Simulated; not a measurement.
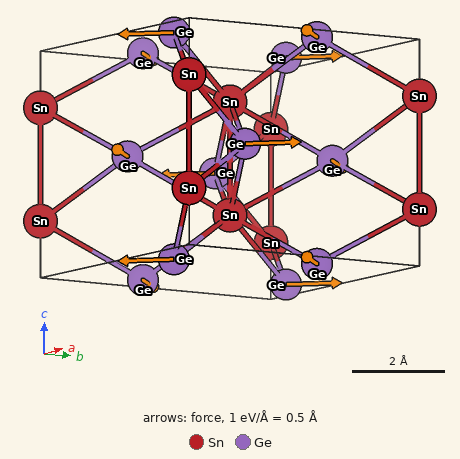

Starting geometry of crystalline SnGe$_{2}$ (a generated structure, set up in I4/mcm) (coarse preliminary run) with the computed forces as orange arrows. Style: ball-and-stick. Shown: the conventional cell (2 times the calculation's cell), from a free direction. Lengths and directions refer to the drawn axes.

Case: Fe → Sn on all its sites, cell and atoms relaxed.

Computed with an electronic-structure code, DFT PBE, scalar-relativistic, plane waves, PAW. (plane-wave cutoff 420 eV; k-point mesh 6 × 6 × 6; occupations gaussian; smearing width 0.1 eV; no spin polarisation; cell and atoms relaxed; force threshold 0.05 eV/Å; at most 60 steps)

Is this structure relaxed? If not, where do the atoms go?

It isn't relaxed: the largest force vector, on Ge atoms, is 2.57 eV/Å. Measured relative to the changing cell, the final displacements run against the starting forces (cosine between the two patterns −1.00). The energy falls by 9.441 eV per cell of the calculation in 22 accepted moves (28 points after the start). The largest force component goes from 1.8 to 0.0034 eV/Å. The pressure goes from 75.73 to −0.06 GPa. The line search rejected the trial steps at points 5, 12, 19 of the run, counted from 0. The SCF was repeated 3 times at an unchanged geometry on a basis and grid sized afresh for the cell, which shifted the energy by 0.231 eV per cell of the calculation at most. The largest moves relative to the cell, 0.034 Å, are those of Ge atoms. Sn stays in place. Cell: a = b 5.985 → 5.870 Å (−1.9 %), c 5.003 → 8.105 Å (+62.0 %). Volume +55.8 %. Near-neighbour distances that change, for instance: Sn–Sn 2.502 → 4.053 Å, Ge–Sn 2.583 → 2.995 Å, Ge–Ge 2.644 → 2.662 Å. Bonds break: Sn–Sn (2.50 → 4.05 Å). Bond angles that change, for instance: Sn–Ge–Sn 57.9° → 85.2°, Sn–Ge–Sn 110.0° → 87.7°, Sn–Ge–Sn 144.2° → 151.2°. The space group stays I4/mcm (No. 140).

Timing: the PBE cell relaxation behind this (6 atoms in its input) needed 2.9 min (wall time) on 2 threads of Arm Neoverse V1, with a peak memory of 0.52 GiB. Command: `dft run input.yaml --threads 2 --pin off --max-ram 5120MiB --backend cpu --events-out ev --progress --plain --runs-dir out`. The host was shared with other jobs. The program was a development build.
